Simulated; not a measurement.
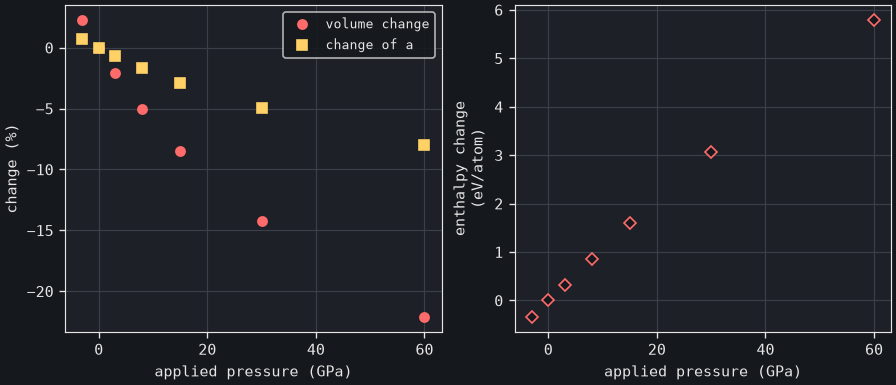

Method: volume, enthalpy and cell of a crystal along a series of hydrostatic pressures at zero temperature, keeping its symmetry; changes are against the given cell; the k mesh follows the cell and the gap; plane waves with PAW datasets, Γ-centred k mesh; energies extrapolated to zero smearing. Level: r2SCAN, no spin polarisation.

```json
{"setting": "wave cutoff", "value": "500 eV"}
{"setting": "occupations", "value": "Gaussian"}
{"setting": "k mesh at zero pressure", "value": "14×14×14"}
{"setting": "smearing width at zero pressure", "value": "0.1 eV"}
```

Cell as given: a = 3.695 Å, b = 3.695 Å, c = 3.695 Å, α = 60.00°, β = 60.00°, γ = 60.00°; 2 atoms.

Figure. Volume change, change of a and enthalpy change against applied pressure for ZrS, space group Fm-3m (No. 225).

The change of b equals the change of a; the change of c equals the change of a.

The volume change falls from 2.26 % at applied pressure −3 GPa to −22.10 % at 60 GPa. The change of a falls from 0.75 % at applied pressure −3 GPa to −7.99 % at 60 GPa. The enthalpy change rises from −0.34 eV/atom at applied pressure −3 GPa to 5.79 eV/atom at 60 GPa. The solid is metallic at every point.

Time and hardware: 7 timed runs behind this (inputs of 2 atoms) took 22 to 36 s of wall time each (median 24 s), on one thread of Arm Neoverse V2 (where recorded). For example: r2SCAN cell relaxation, 30 s. Some hosts were shared, and the program was a development build.
